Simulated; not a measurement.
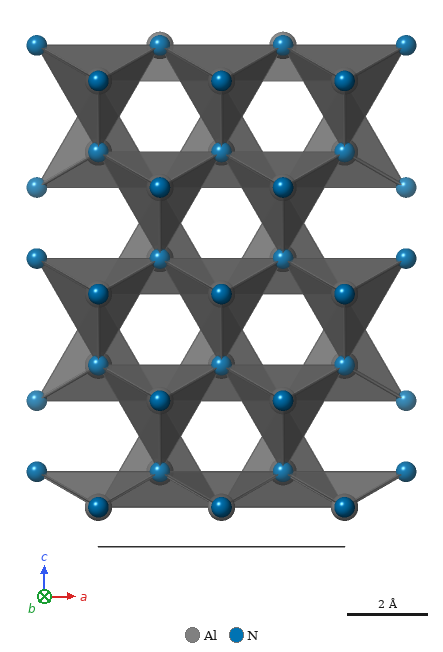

Reference structure: a (1 0 0) slab of AlN as cut from the relaxed bulk. Style: polyhedral. Shown: the 2 × 1 repeat of the cell, outlined in the plane, without the vacuum, along the b axis.

Theory: DFT PBEsol, scalar-relativistic, plane waves, PAW. Set-up: plane-wave cutoff 420 eV; occupations gaussian; no spin polarisation. The k-mesh is chosen for each cell (12×12×6, 9×6×1). Smearing widths differ between the runs.

Change: The atoms of the slab are relaxed at the bulk's in-plane cell.

> What does the calculation give for the changed structure?

The surface energy (mean of the two faces) falls from 2.83 to 2.32 J/m². The top spacing, between the AlN and AlN planes, goes from 0.90 to 0.71 Å (−21.3 %), the bottom one (AlN to AlN) from 0.90 to 0.71 Å (−21.3 %). The top plane rumples by 0.22 Å. The cell stays as it was. The largest moves relative to the structure's centre, 0.29 Å, are those of Al atoms. Largest moves by element: Al 0.29 Å, N 0.05 Å. Some distances before and after: Al–N 1.904 → 1.768 to 1.910 Å, Al–N 1.891 → 1.834 to 1.960 Å.

The changed structure in the same view:

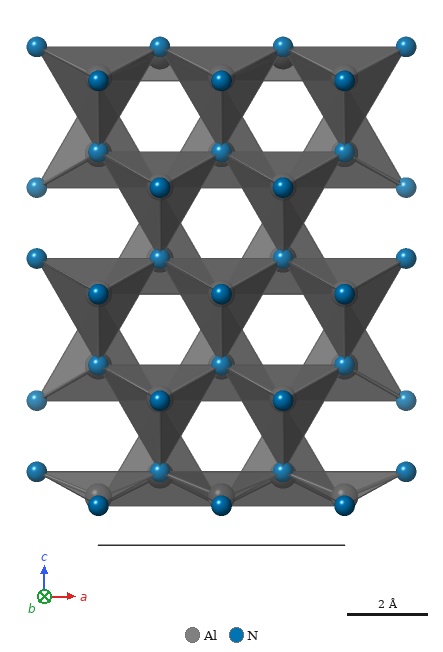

Wall-clock times, where recorded: PBEsol single point (2 runs, 4 to 20 atoms), 5 to 47 s each on 1 to 2 threads; PBEsol relaxation (20 atoms), 3.7 min on 2 threads. They ran on Arm Neoverse V1 or Intel Xeon 6975P-C (Granite Rapids). This isn't a like-for-like benchmark. The hosts were shared with other jobs. The program was a development build.
